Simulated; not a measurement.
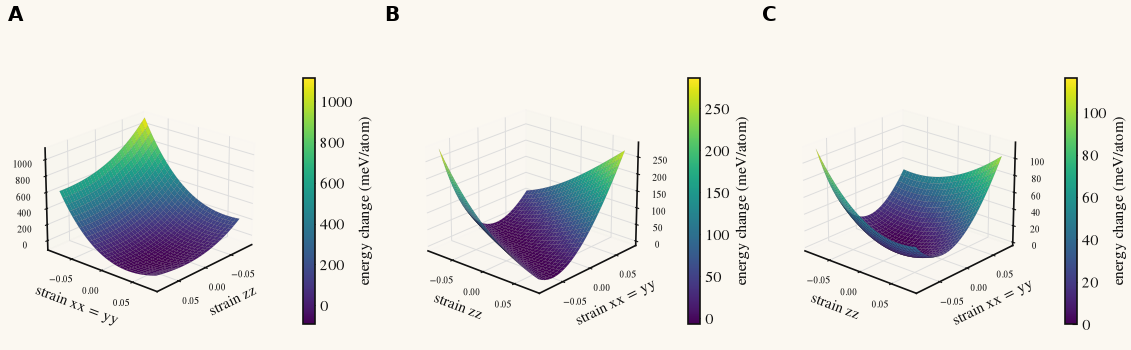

Each panel shows the map of the energy change over strain zz and strain xx = yy for one of these solids: HfB, Fm-3m (No. 225), 12.3 Å³/atom; Na₂Te, Fm-3m (No. 225), 32.6 Å³/atom; ZnCu, Pm-3m (No. 221), 12.8 Å³/atom.

Computed with an electronic-structure code: biaxial strain in the xy plane and strain along z of a crystal, fractional coordinates fixed, by plane-wave density functional theory with PAW datasets, free energies less that of the undisturbed cell. Level: PBEsol, no spin polarisation.

### Match the panels to the solids.

A is HfB (energy change from −93 meV/atom to 1115 meV/atom); B is ZnCu (energy change from −7 meV/atom to 286 meV/atom); C is Na₂Te (energy change from 0 meV/atom to 116 meV/atom).

For HfB, limits of the calculation: reference crystal is not relaxed.

For Na₂Te, limits of the calculation: reference crystal is not relaxed.

For ZnCu, limits of the calculation: reference crystal is not relaxed.

Run times: 74 of the runs behind this (PBEsol single point; inputs of 2 to 3 atoms) took 1.8 to 15 s of wall time each (median 8.6 s), on one thread of various Arm Neoverse and Intel Xeon processors. The hosts were shared, so the times are rough. The program was a development build.
